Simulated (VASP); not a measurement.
Geometry relaxation, with input and output: Si

Si (I4₁/amd, 2 atoms in the cell), computed with Kohn-Sham DFT of a periodic cell, PBE, VASP PAW PBE potentials, recommended, no spin polarisation (VASP 6.6.1).

The structure derives from a Materials Project entry. It belongs to a series of runs on one base structure; here: strain = 0.01.

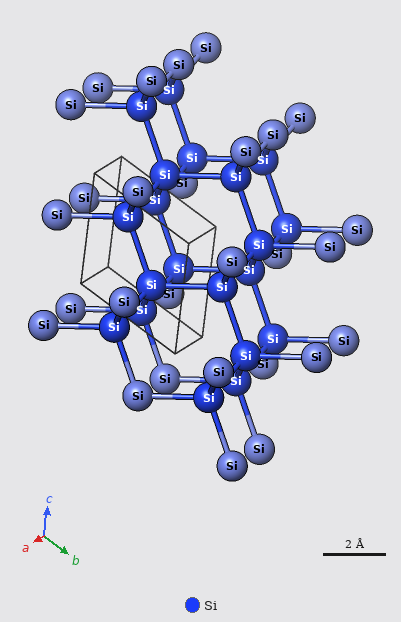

The structure as given in the input (ball-and-stick view of the reduced cell, repeated 2 × 2 × 2, seen slightly off an axis; neighbours outside the cell are drawn fainter). Near neighbours in the crystal (not all of them lie inside the picture): Si has 4 Si at 2.37 Å.

## Summary

| quantity | value |
| --- | --- |
| outcome | converged |
| space group (tolerance 0.01 Å) | I4₁/amd (141) |
| electrons treated | 8 |
| free energy | −10.8451 eV |
| Fermi energy | 5.956 eV |
| gap on the k-point mesh | 0.59 eV |
| pressure | 0.34 GPa |
| final volume | 40.73 Å³ |
| largest force (length of the vector) | under 0.001 eV/Å |
| hardware | 1 thread of Intel Xeon (Sapphire Rapids), 256 GiB of memory available, shared host |
| wall time | 16 s |
| peak memory | 0.16 GiB |

## INCAR
```
PREC     = Accurate       # precision mode
ENCUT    = 520            # plane-wave cutoff, eV
EDIFF    = 1E-7           # SCF threshold, eV
ISMEAR   = -1             # smearing method
SIGMA    = 0.05           # smearing width, eV
LREAL    = False          # projectors in reciprocal space
LASPH    = True           # aspherical terms in the spheres
NELM     = 100            # most SCF steps
ALGO     = Fast           # electronic algorithm
ISIF     = 2              # what is computed and relaxed
LWAVE    = False          # write WAVECAR
LCHARG   = False          # write CHGCAR
GGA      = PE             # functional
IBRION   = 2              # ionic algorithm
NSW      = 60             # ionic steps
EDIFFG   = -0.01          # ionic threshold
```

## KPOINTS
```
regular mesh
0
Gamma
  8 8 8
```

## POSCAR
```
Si
1.0
    0.0000000000      2.7218511865      2.7218511865
    2.7490696984      0.0000000000      2.7218511865
    2.7490696984      2.7218511865      0.0000000000
Si
2
Direct
    0.5000000000      0.5000000000      0.5000000000
    0.7500000000      0.7500000000      0.7500000000
```

Run as:
```bash
cat potpaw_PBE.64/Si/POTCAR > POTCAR
mpirun -np 1 vasp_std > vasp.out
```

## OSZICAR
```
N       E                     dE             d eps       ncg     rms          rms(c)
DAV:   1     0.952076795201E+01    0.95208E+01   -0.34389E+03   944   0.809E+02
DAV:   2    -0.107090921571E+02   -0.20230E+02   -0.19568E+02  1464   0.864E+01
DAV:   3    -0.110146712244E+02   -0.30558E+00   -0.30558E+00  1248   0.133E+01
DAV:   4    -0.110160650046E+02   -0.13938E-02   -0.13938E-02  1496   0.102E+00
DAV:   5    -0.110160689827E+02   -0.39781E-05   -0.39772E-05  1272   0.324E-02    0.478E+00
RMM:   6    -0.108979062087E+02    0.11816E+00   -0.46475E-02   944   0.134E+00    0.290E+00
RMM:   7    -0.108431429682E+02    0.54763E-01   -0.10943E-01   955   0.220E+00    0.178E-01
RMM:   8    -0.108448011503E+02   -0.16582E-02   -0.75116E-03   944   0.706E-01    0.718E-02
RMM:   9    -0.108450227541E+02   -0.22160E-03   -0.15174E-03   948   0.293E-01    0.799E-02
RMM:  10    -0.108450828747E+02   -0.60121E-04   -0.27903E-04   944   0.143E-01    0.246E-02
RMM:  11    -0.108450959369E+02   -0.13062E-04   -0.79218E-05   944   0.778E-02    0.131E-02
RMM:  12    -0.108450971565E+02   -0.12196E-05   -0.11397E-05   958   0.318E-02    0.251E-02
RMM:  13    -0.108450959645E+02    0.11921E-05   -0.40696E-06   944   0.181E-02    0.160E-02
RMM:  14    -0.108450962347E+02   -0.27022E-06   -0.81410E-07   910   0.887E-03    0.129E-02
RMM:  15    -0.108450962698E+02   -0.35129E-07   -0.19906E-07   714   0.417E-03
   1 F= -.10845096E+02 E0= -.10845083E+02  d E =-.108451E+02
```

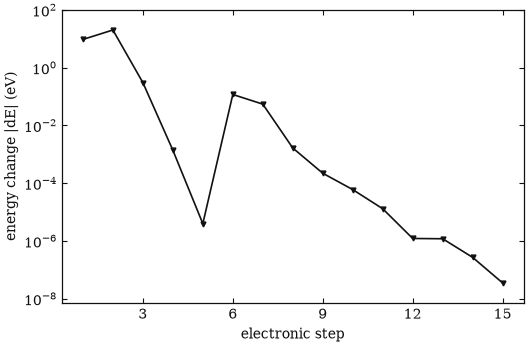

Convergence of the self-consistent field: energy change |dE| against the electronic step. It takes 15 electronic steps. The density is held fixed in the first few steps, and dE rises again when its update begins.

## Parts of OUTCAR
```
PREC = Accurate
   ENCUT = 520
   EDIFF = 1E-7
   ISMEAR = -1
   LREAL = False
   LASPH = True
   NELM = 100
   ISIF = 2
   GGA = PE
   IBRION = 2
   NSW = 60
   EDIFFG = -0.01

 ion  position               nearest neighbor table
   1  0.500  0.500  0.500-   2 2.37   2 2.37   2 2.37   2 2.37
   2  0.750  0.750  0.750-   1 2.37   1 2.37   1 2.37   1 2.37

  LATTYP: Found a body centered tetragonal cell.
 ALAT       =     3.8492788627
 C/A-ratio  =     1.4283556980

  Lattice vectors:

 A1 = (   2.7490696984,   0.0000000000,   2.7218511865)
 A2 = (   2.7490696984,   0.0000000000,  -2.7218511865)
 A3 = (  -2.7490696984,   2.7218511865,   0.0000000000)

Analysis of symmetry for initial positions (statically):
=====================================================================
 Subroutine PRICEL returns:
 Original cell was already a primitive cell.

 Routine SETGRP: Setting up the symmetry group for a
 body centered tetragonal supercell.

 Subroutine GETGRP returns: Found 16 space group operations
 (whereof  8 operations were pure point group operations)
 out of a pool of 16 trial point group operations.

The static configuration has the point symmetry D_2d.
 The point group associated with its full space group is D_4h.

Analysis of symmetry for dynamics (positions and initial velocities):
=====================================================================
 Subroutine PRICEL returns:
 Original cell was already a primitive cell.

 Routine SETGRP: Setting up the symmetry group for a
 body centered tetragonal supercell.

 Subroutine GETGRP returns: Found 16 space group operations
 (whereof  8 operations were pure point group operations)
 out of a pool of 16 trial point group operations.

The dynamic configuration has the point symmetry D_2d.
 The point group associated with its full space group is D_4h.

 Subroutine INISYM returns: Found 16 space group operations
 (whereof  8 operations are pure point group operations),
 and found     1 'primitive' translations

----------------------------------------------------------------------------------------

                                     Primitive cell

  volume of cell :      40.7328

  direct lattice vectors                    reciprocal lattice vectors
     0.000000000  2.721851186  2.721851186    -0.181879710  0.183698507  0.183698507
     2.749069698  0.000000000  2.721851186     0.181879710 -0.183698507  0.183698507
     2.749069698  2.721851186  0.000000000     0.181879710  0.183698507 -0.183698507

  length of vectors
     3.849278863  3.868573133  3.868573133     0.317128542  0.317128542  0.317128542

  position of ions in fractional coordinates (direct lattice)
     0.500000000  0.500000000  0.500000000
     0.750000000  0.750000000  0.750000000

  ion indices of the primitive-cell ions
   primitive index   ion index
                 1           1
                 2           2

----------------------------------------------------------------------------------------

 KPOINTS: regular mesh

Automatic generation of k-mesh.
 Grid dimensions read from file:
 generate k-points for:    8    8    8

 Generating k-lattice:

  Cartesian coordinates                     Fractional coordinates (reciprocal lattice)
    -0.022734964  0.022962313  0.022962313     0.125000000  0.000000000  0.000000000
     0.022734964 -0.022962313  0.022962313     0.000000000  0.125000000 -0.000000000
     0.022734964  0.022962313 -0.022962313     0.000000000 -0.000000000  0.125000000

  Length of vectors
     0.039641068  0.039641068  0.039641068

  Shift w.r.t. Gamma in fractional coordinates (k-lattice)
     0.000000000  0.000000000  0.000000000

 Subroutine IBZKPT returns following result:
 ===========================================

 Found     59 irreducible k-points:

 Following reciprocal coordinates:
            Coordinates               Weight
  0.000000  0.000000  0.000000      1.000000
  0.125000  0.000000  0.000000      8.000000
  0.250000  0.000000  0.000000      8.000000
  0.375000  0.000000  0.000000      8.000000
  0.500000  0.000000  0.000000      4.000000
  0.125000  0.125000  0.000000      4.000000
  0.250000  0.125000  0.000000     16.000000
  0.375000  0.125000  0.000000     16.000000
  0.500000  0.125000  0.000000     16.000000
 -0.375000  0.125000 -0.000000     16.000000
 -0.250000  0.125000 -0.000000     16.000000
 -0.125000  0.125000 -0.000000      8.000000
  0.250000  0.250000  0.000000      4.000000
  0.375000  0.250000  0.000000     16.000000
  0.500000  0.250000  0.000000     16.000000
 -0.375000  0.250000 -0.000000     16.000000
 -0.250000  0.250000 -0.000000      8.000000
  0.375000  0.375000  0.000000      4.000000
  0.500000  0.375000  0.000000     16.000000
 -0.375000  0.375000  0.000000      8.000000
  0.500000  0.500000  0.000000      2.000000
  0.000000  0.125000  0.125000      2.000000
  0.250000  0.125000  0.125000      4.000000
  0.375000  0.125000  0.125000      8.000000
 [... further k-points ...]
   k-points           NKPTS =     59   k-points in BZ     NKDIM =     59   number of bands    NBANDS=      8
   number of dos      NEDOS =    301   number of ions     NIONS =      2
   total plane-waves  NPLWV =  27000
   dimension x,y,z NGX =    30 NGY =   30 NGZ =   30
   dimension x,y,z NGXF=    60 NGYF=   60 NGZF=   60
   ions per type =               2
   NGX,Y,Z   is equivalent  to a cutoff of  12.96, 12.89, 12.89 a.u.
   NGXF,Y,Z  is equivalent  to a cutoff of  25.91, 25.78, 25.78 a.u.
 SYSTEM =  unknown system
   PREC   = accura    normal or accurate (medium, high low for compatibility)
   ISTART =      0    job   : 0-new  1-cont  2-samecut
   ICHARG =      2    charge: 1-file 2-atom 10-const
   ISPIN  =      1    spin polarized calculation?
   LNONCOLLINEAR =      F non collinear calculations
   LSORBIT =      F    spin-orbit coupling
   LASPH  =      T    aspherical Exc in radial PAW
   ENCUT  =  520.0 eV  38.22 Ry    6.18 a.u.   7.16  7.19  7.19*2*pi/ulx,y,z
   NELM   =    100;   NELMIN=  2; NELMDL= -5     # of ELM steps
   EDIFF  = 0.1E-06   stopping-criterion for ELM
   LREAL  =      F    real-space projection
   EDIFFG = -.1E-01   stopping-criterion for IOM
   NSW    =     60    number of steps for IOM
   IBRION =      2    ionic relax: 0-MD 1-quasi-New 2-CG
   NFREE  =      1    steps in history (QN), initial steepest desc. (CG)
   ISIF   =      2    stress and relaxation
   ISYM   =      2    0-nonsym 1-usesym 2-fastsym
   POTIM  = 0.5000    time-step for ionic-motion
   TEBEG  =    0.0;   TEEND  =   0.0 temperature during run
   PSTRESS=    0.0 pullay stress
   NELECT =       8.0000    total number of electrons
   NUPDOWN=      -1.0000    fix difference up-down
   EMIN   =  10.00;   EMAX   =-10.00  energy-range for DOS
   EFERMI =   0.00;   METHOD = LEGACY
   ISMEAR =    -1;   SIGMA  =   0.05  broadening in eV -4-tet -1-fermi 0-gaus
   EFERMI_NEDOS =   21; number of points for ismear=-14 and -15
   IALGO  =     68    algorithm
   IMIX   =      4    mixing-type and parameters
     AMIX     =   0.40;   BMIX     =  1.00
     AMIX_MAG =   1.60;   BMIX_MAG =  1.00
  volume/ion in A,a.u.               =      20.37       137.44
  Fermi-wavevector in a.u.,A,eV,Ry     =   0.951605  1.798272 12.320781  0.905552
  Thomas-Fermi vector in A             =   2.080090
   LORBIT       =      0    0 simple, 1 ext, 2 COOP (PROOUT), +10 PAW based schemes
   GGA     = PE    functional components
   LHFCALC =     F    Hartree Fock is set to
   AEXX    =    0.0000 exact exchange contribution
   IVDW    =     0    specifies the selected vdW correction
   LEPSILON=     F    determine dielectric tensor
   LRPA    =     F    only Hartree local field effects (RPA)
 conjugate gradient relaxation of ions
 non-spin polarized calculation
 RMM-DIIS sequential band-by-band and
  energy-cutoff  :      520.00
  volume of cell :       40.73
 maximum number of plane-waves:      1113
 NGX is ok and might be reduce to    30
   NGX = 15   NGY = 15   NGZ = 15

 number of electron       8.0000001 magnetization

 Free energy of the ion-electron system (eV)
  ---------------------------------------------------
  ext. energy  EPLUGINS =         0.00000000
  ---------------------------------------------------
  free energy    TOTEN  =       -10.84509627 eV

  energy without entropy =      -10.84507019  energy(sigma->0) =      -10.84508323

 E-fermi :   5.9555     XC(G=0):  -9.3412     alpha+bet :-11.7765

 val. band max:        5.6791864783   @ k =   0.0000   0.0000   0.0000
 cond. band min:       6.2701972656   @ k =   0.3750   0.3750   0.0000
 fundamental gap:      0.5910107873
 Fermi energy:         5.9555473064

 k-point     1 :       0.0000    0.0000    0.0000
  band No.  band energies     occupation
      1      -6.1851      2.00000
      2       5.6087      1.99806
      3       5.6792      1.99208
      4       5.6792      1.99208
      5       8.2019      0.00000
      6       8.2019      0.00000
      7       8.2383      0.00000
      8       8.8317      0.00000

 k-point     2 :       0.1250    0.0000    0.0000
  band No.  band energies     occupation
      1      -5.9839      2.00000
      2       4.0635      2.00000
      3       5.3449      1.99999
      4       5.3999      1.99997
      5       8.1084      0.00000
      6       8.6216      0.00000
      7       8.6415      0.00000
      8      10.2204      0.00000

 k-point     3 :       0.2500    0.0000    0.0000
  band No.  band energies     occupation
      1      -5.3974      2.00000
      2       1.7626      2.00000
      3       4.8718      2.00000
      4       4.9445      2.00000
      5       7.6258      0.00000
      6       9.1375      0.00000
      7       9.1610      0.00000
      8      12.4347      0.00000

 k-point     4 :       0.3750    0.0000    0.0000
  band No.  band energies     occupation
      1      -4.5194      2.00000
      2      -0.2282      2.00000
      3       4.5408      2.00000
      4       4.6286      2.00000
      5       7.2605      0.00000
      6       9.0779      0.00000
      7       9.1415      0.00000
      8      13.5036      0.00000

 k-point     5 :       0.5000    0.0000    0.0000
  band No.  band energies     occupation
      1      -3.8966      2.00000
      2      -1.2306      2.00000
      3       4.4270      2.00000
      4       4.5207      2.00000
      5       7.1319      0.00000
      6       8.9697      0.00000
      7       9.0405      0.00000
      8      13.3638      0.00000

 [... the levels of 18 k-points are left out ...]

 k-point    24 :       0.3750    0.1250    0.1250
  band No.  band energies     occupation
      1      -4.9488      2.00000
      2       1.0560      2.00000
      3       3.3446      2.00000
      4       4.9380      2.00000
      5       8.3579      0.00000
      6       9.3262      0.00000
      7       9.4569      0.00000
      8      11.8543      0.00000

 [... further k-points ...]

------------------------ aborting loop because EDIFF is reached ----------------------------------------

  FORCE on cell =-STRESS in cart. coord.  units (eV):
  Direction    XX          YY          ZZ          XY          YZ          ZX
  --------------------------------------------------------------------------------------
  -------------------------------------------------------------------------------------
  Total       -0.0796107      0.1685185      0.1685185      0.0000000      0.0000000      0.0000000
  in kB       -3.1313921      6.6284775      6.6284775      0.0000000      0.0000000      0.0000000
  external PRESSURE =       3.3751876 kB  Pullay stress =       0.0000000 kB

 VOLUME and BASIS-vectors are now :
 -----------------------------------------------------------------------------
  energy-cutoff  :      520.00
  volume of cell :       40.73
      direct lattice vectors                 reciprocal lattice vectors
     0.000000000  2.721851186  2.721851186    -0.181879710  0.183698507  0.183698507
     2.749069698  0.000000000  2.721851186     0.181879710 -0.183698507  0.183698507
     2.749069698  2.721851186  0.000000000     0.181879710  0.183698507 -0.183698507

 POSITION                                       TOTAL-FORCE (eV/Angst)
 -----------------------------------------------------------------------------------
      2.74907      2.72185      2.72185        -0.000000     -0.000000     -0.000000
      4.12360      4.08278      4.08278         0.000000      0.000000      0.000000
 -----------------------------------------------------------------------------------
    total drift:                                0.000000     -0.000000     -0.000000

  FREE ENERGIE OF THE ION-ELECTRON SYSTEM (eV)
  ---------------------------------------------------
  free  energy   TOTEN  =       -10.8450962698 eV

  energy  without entropy=      -10.8450701858  energy(sigma->0) =      -10.84508323

 reached required accuracy - stopping structural energy minimisation
```

## CONTCAR
```
Si
   1.00000000000000
     0.0000000000000000    2.7218511864999999    2.7218511864999999
     2.7490696984000000    0.0000000000000000    2.7218511864999999
     2.7490696984000000    2.7218511864999999    0.0000000000000000
  Si
     2
Direct
     0.5000000000000000    0.5000000000000000    0.5000000000000000
     0.7500000000000000    0.7500000000000000    0.7500000000000000

  0.00000000E+00  0.00000000E+00  0.00000000E+00
  0.00000000E+00  0.00000000E+00  0.00000000E+00
```
